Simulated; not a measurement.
# Single-point calculation, with input and output: NiO2 (part 2 of 2)

NiO2 (3 atoms in the cell); DFT, PBE, PAW with the program's default frozen-core files, scalar-relativistic, spin-polarised; cutoff 420 eV, 10×10×10 k-mesh, Fermi–Dirac smearing of 0.02 eV, collinear spins. The structure derives from a Materials Project entry. Its volume is 1.20 times that of the source entry. It belongs to a series of runs on one base structure; here: volume scaled by 1.2, PAW files.

Geometry of the input (Å; fractional positions):
```
1.4900  0.8602  7.4113
-1.4900  0.8602  7.4113
0.0000  -1.7205  7.4113
Ni 0.0000  0.0000  0.0000
O  0.6212  0.6212  0.6212
O  0.3788  0.3788  0.3788
```

**Output, continued**
```
Spin contamination: 0.0000 ħ² per cell (⟨S²⟩ above its minimum at these occupations)
Per-site moments (μB) at R_I (Å): [(1.835486416151777e-8, 0.8230895976663646), (1.5668506134259527e-8, 0.8230895976663649), (1.566850614917091e-8, 0.8230895976663646)]
Free energy (F): -6971.282139 eV
Harris-Foulkes:  -6971.282139 eV  (|F-HF|=1.89e-10)
Internal energy: -6971.282139 eV  (E = F + TS)
E sigma→0 (E₀):  -6971.282139 eV
Fermi energy:    0.667242 eV
--- Per-component energies (eV) ---
  E_band       = -694.329329
  E_kinetic    = 614.269152
  E_local      = -9997.977146  (includes V_loc(G=0)·N_el)
  E_nonlocal   = 724.103467
  E_hartree    = 4417.966346
  E_xc         = -227.704274
  E_vxc        = -291.316476  (∫ρ·V_xc dr)
  E_paw        = -1935.753553  (= ΣΔE_a)
  E_vpaw       = -579.345039  (= ΣTr[D̂ρ^β])
  E_aug_tail   = 0.005246  (compensation charges beyond the density's cutoff)
  E_ewald      = -566.191378
  E_smearing   = -0.000000  (= −TS)
  E_closure    = -0.000000  (closes the sum)
  Σ components = -6971.282139   (vs F -6971.282139, Δ=0.00e0)
--- Forces (eV/Å), atoms counted from 1 ---
  atom   1  Ni    -0.00000000     0.00000000     0.00000000
  atom   2  O     -0.00000000     0.00000000     1.85014014
  atom   3  O      0.00000000    -0.00000000    -1.85014014
  max |Σ_I F_I| component: 2.22e-16 eV/Å
--- Stress (GPa, compression-positive) ---
      -16.008820       0.000000       0.000000
        0.000000     -16.008820       0.000000
        0.000000       0.000000     -10.527079
  P = ⅓ Tr σ = -14.1816 GPa (-141.816 kbar)
--- Band table (eV; the first three rows and the last of 232) ---
  k-point 0 ↑: bands = ["-103.4562", "-63.8770", "-63.8770", "-63.6298", "-17.8482", "-16.2889", "-4.0573", "-3.9684", "-3.9684", "-1.3347", "-1.3347", "-0.6465", "-0.5321", "-0.5321", "0.0045", "2.0515", "2.0515", "6.5880", "9.4672", "9.6139"]
  k-point 1 ↑: bands = ["-103.4561", "-63.8790", "-63.8775", "-63.6295", "-17.7569", "-16.2865", "-4.0280", "-3.9534", "-3.9079", "-1.6613", "-1.5340", "-0.7410", "-0.4880", "-0.4046", "0.1097", "1.7949", "1.9997", "6.9566", "9.6341", "10.0033"]
  k-point 2 ↑: bands = ["-103.4557", "-63.8844", "-63.8788", "-63.6288", "-17.5050", "-16.2853", "-4.1312", "-3.7492", "-3.7027", "-2.4699", "-1.8534", "-0.8720", "-0.3161", "-0.2658", "0.0711", "1.3065", "1.9139", "7.8828", "10.1715", "10.8735"]
  k-point 115 ↓: bands = ["-103.4562", "-63.8770", "-63.8770", "-63.6298", "-17.8480", "-16.2892", "-4.0485", "-3.9684", "-3.9684", "-1.3347", "-1.3347", "-0.6790", "-0.5313", "-0.5313", "0.0123", "2.0516", "2.0516", "7.2957", "7.7620", "10.8200"]
--- Löwdin populations: 3 sites ---
  site symbol       q [e]    m [muB]
     0     Ni     16.7571    -0.0000
     1      O      6.5642    -0.0000
     2      O      6.5642    -0.0000
  spilling = 0.003813 (of n_electrons = 30.000000)
```

**File rho_z.tsv**
```
# z_ang	rho[e/angstrom^3]	rho_spin[e/angstrom^3]
# format = dft-planar-average/11
# lattice	1.489984288	0.860242830	7.411294086
# lattice	-1.489984288	0.860242830	7.411294086
# lattice	0.000000000	-1.720485660	7.411294086
# sites	3
# site	28	0.000000000	0.000000000	0.000000000
# site	8	0.000000000	0.000000000	13.811932232
# site	8	0.000000000	0.000000000	8.421950027
0.000000	1.131541e0	2.119112e-8
0.380419	9.993687e-1	1.160258e-8
0.760837	7.180276e-1	-2.159479e-9
1.141256	4.774728e-1	-3.115296e-9
1.521675	3.556664e-1	4.732353e-9
1.902093	3.316483e-1	8.839327e-9
2.282512	3.567770e-1	-1.615632e-9
2.662931	3.920616e-1	-1.739334e-8
3.043349	4.175743e-1	-1.124218e-8
3.423768	4.311900e-1	1.747896e-8
3.804187	4.358512e-1	3.420321e-8
4.184606	4.311900e-1	1.747896e-8
4.565024	4.175743e-1	-1.124218e-8
4.945443	3.920616e-1	-1.739334e-8
5.325862	3.567770e-1	-1.615632e-9
5.706280	3.316483e-1	8.839327e-9
6.086699	3.556664e-1	4.732353e-9
6.467118	4.774728e-1	-3.115296e-9
6.847536	7.180276e-1	-2.159479e-9
7.227955	9.993687e-1	1.160258e-8
```

**File v_z.tsv**
```
# z_ang	v_es[eV]	v_tot_up_of_output_density[eV]	v_tot_dn_of_output_density[eV]	v_es_of_output_density[eV]
# format = dft-planar-average/11
# xc	pbe
# density_cutoff_ev	1680
# datasets	Ni=:simpson_from_first_knot:soft	O=:simpson_from_first_knot:soft
# lattice	1.489984288	0.860242830	7.411294086
# lattice	-1.489984288	0.860242830	7.411294086
# lattice	0.000000000	-1.720485660	7.411294086
# sites	3
# site	28	0.000000000	0.000000000	0.000000000
# site	8	0.000000000	0.000000000	13.811932232
# site	8	0.000000000	0.000000000	8.421950027
0.000000	8.762829e-1	-5.619834e0	-5.619834e0	8.762893e-1
0.380419	1.031028e0	-5.474672e0	-5.474672e0	1.031034e0
0.760837	1.440977e0	-5.110883e0	-5.110883e0	1.440982e0
1.141256	1.829423e0	-4.826288e0	-4.826288e0	1.829427e0
1.521675	2.210260e0	-4.608287e0	-4.608287e0	2.210261e0
1.902093	2.627725e0	-4.384524e0	-4.384524e0	2.627725e0
2.282512	2.962633e0	-4.241809e0	-4.241810e0	2.962631e0
2.662931	3.082057e0	-4.318770e0	-4.318771e0	3.082053e0
3.043349	2.852061e0	-4.742067e0	-4.742067e0	2.852056e0
3.423768	2.600598e0	-5.139448e0	-5.139448e0	2.600593e0
3.804187	2.527573e0	-5.267423e0	-5.267424e0	2.527567e0
4.184606	2.600598e0	-5.139448e0	-5.139448e0	2.600593e0
4.565024	2.852061e0	-4.742067e0	-4.742067e0	2.852056e0
4.945443	3.082057e0	-4.318770e0	-4.318771e0	3.082053e0
5.325862	2.962633e0	-4.241809e0	-4.241810e0	2.962631e0
5.706280	2.627725e0	-4.384524e0	-4.384524e0	2.627725e0
6.086699	2.210260e0	-4.608287e0	-4.608287e0	2.210261e0
6.467118	1.829423e0	-4.826288e0	-4.826288e0	1.829427e0
6.847536	1.440977e0	-5.110883e0	-5.110883e0	1.440982e0
7.227955	1.031028e0	-5.474672e0	-5.474672e0	1.031034e0
```

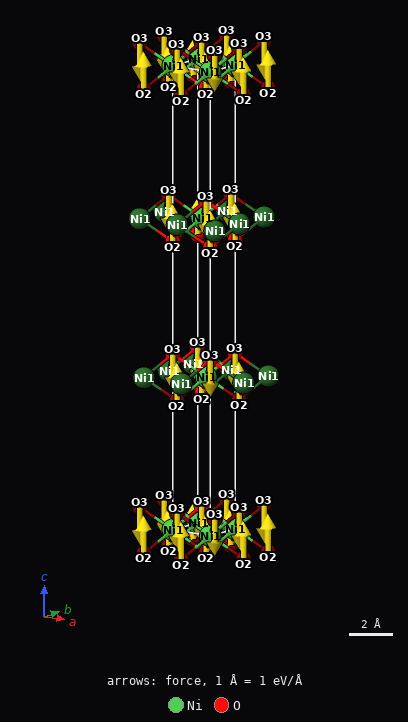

Fig. 1: Forces on the atoms as yellow arrows (ball-and-stick view of the cell 3 times as large as that of the calculation, set on its symmetry axes, seen slightly off an axis; neighbours outside the cell are drawn fainter; atoms are numbered from 1 in the order of the input). The largest act on O2, O3 (1.85 eV/Å). The geometry is not a stationary point of this energy.

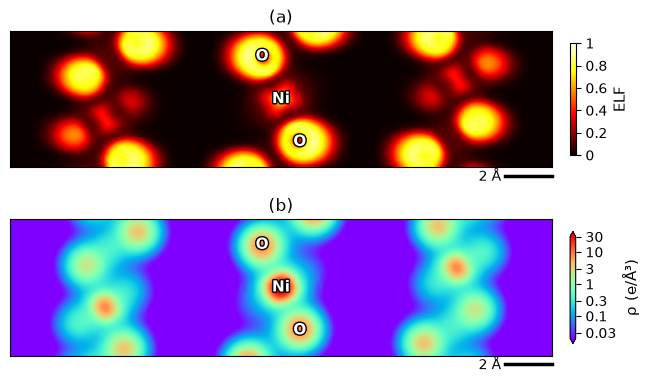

Fig. 2: (a) ELF; (b) valence electron density on the (111) plane of the conventional cell. The section cuts through Ni and O sites. Ni–O (2.00 Å): ρ is about 0.61 e/Å³ halfway; the ELF is about 0.30 at the midpoint. The density dies away to nearly zero in the voids. The strong features right at Ni lie inside the PAW spheres (semicore, d or f shells) and say nothing about bonding. The plotted fields are those of the smooth pseudo-waves, so they aren't physical inside the PAW spheres.

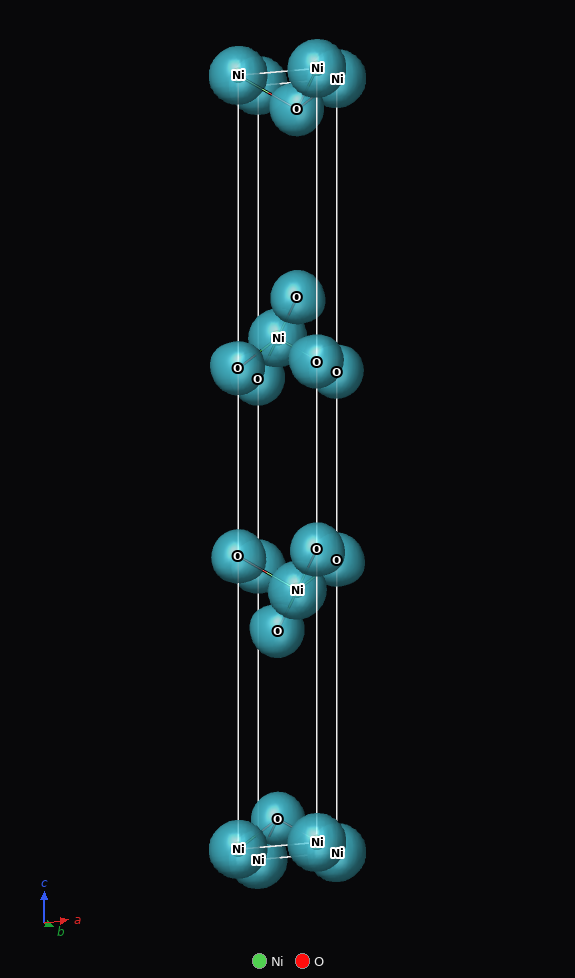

Fig. 3: Isosurface of the valence electron density at 0.8 e/Å³ (cyan), seen at an oblique angle. Sticks mark near contacts. The outline is the cell set on symmetry axes. At this value the density breaks into separate islands; it holds about 80 % of the electrons treated as valence (semicore included). It is pinched off along the Ni–O (2.00 Å) contacts. On the grid the lowest density along these lines, outside the cores, is 0.61 e/Å³ (Ni–O, 2.00 Å).

**Summary**

- outcome: converged
- space group (tolerance 0.01 Å): R-3m (166)
- electrons treated: 30
- free energy: −6971.2821 eV
- Fermi energy: 0.667 eV
- gap on the k-point mesh: 1.09 eV
- net moment of the cell: 0.00 μB
- integrated absolute moment: 0.00 μB
- pressure: −14.18 GPa
- largest force (length of the vector): 1.850 eV/Å
- wall time: 7 s (CPU time 13 s)
- peak memory: 0.55 GiB

**Remarks**

The program warns: starting moments were lost or changed; the exchange-correlation potential is rough where the density is thin. The cell is under a tension of 14.2 GPa at this level, so it is not at its volume of zero pressure.

Hardware used: 2 threads of Intel Xeon 6975P-C (Granite Rapids). The host was shared with other jobs. The program was a development build.
